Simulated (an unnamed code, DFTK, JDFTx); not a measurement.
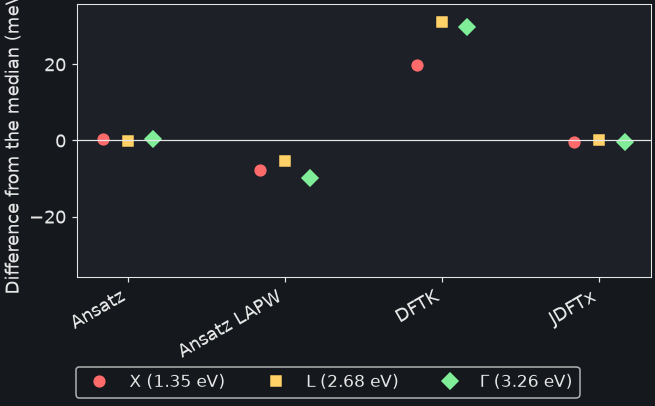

Lowest conduction level at each named k point, counted from the valence-band top at Γ, for zincblende BAs, space group F-43m, 2 atoms in the primitive cell; cubic a = 4.777 Å. Four runs by three programs used LDA (no spin polarisation, no spin-orbit coupling) on the same cell and 10×10×10 k mesh. The plot shows each result less the median of the plane-wave and all-electron runs, which the legend gives. The cell is at −4 GPa in the unnamed code. The smallest gap over all k points computed is less than these values: 1.14 eV in the unnamed code, from the valence top at Γ to the conduction bottom at a point off the named ones.

Q: How well do the programs agree?

A: The plane-wave and all-electron programs (unnamed code, unnamed-code LAPW, JDFTx and DFTK) agree within 40 meV at these points; their potentials differ as well, also in the shells treated as valence.

| program | kind | valence electrons | X (eV) | L (eV) | Γ (eV) |
| --- | --- | --- | --- | --- | --- |
| unnamed code | plane waves | 18 | 1.350 | 2.680 | 3.265 |
| unnamed-code LAPW | all-electron | – | 1.342 | 2.675 | 3.255 |
| DFTK | plane waves | 8 | 1.369 | 2.711 | 3.294 |
| JDFTx | plane waves | 18 | 1.349 | 2.680 | 3.264 |

Settings. PseudoDojo standard (LDA files), 1088 eV cutoff, Fermi-Dirac smearing of 0.05 eV (unnamed code). all-electron LAPW, Gaussian smearing of 0.1 eV (unnamed code). cp2k.nc.sr.lda.v0_1.semicore.gth (LDA, GTH), 762 eV cutoff, Fermi-Dirac smearing of 0.05 eV (DFTK). PseudoDojo-SR-LDA-0.4.1-standard with smoothed tails, 1088 eV cutoff, Fermi-Dirac smearing of 0.05 eV (JDFTx).

Spin-orbit coupling is left out, which matters for As. LDA, GGA and most meta-GGA functionals understate gaps.

Wall times with 2 atoms in the input: LDA band structure in the unnamed code, 8.2 s on 2 threads; LDA single point in the unnamed code, 8.9 s on one thread. Each time covers all that its run computed. The hosts were shared, so the times are rough. The unnamed code was a development build.
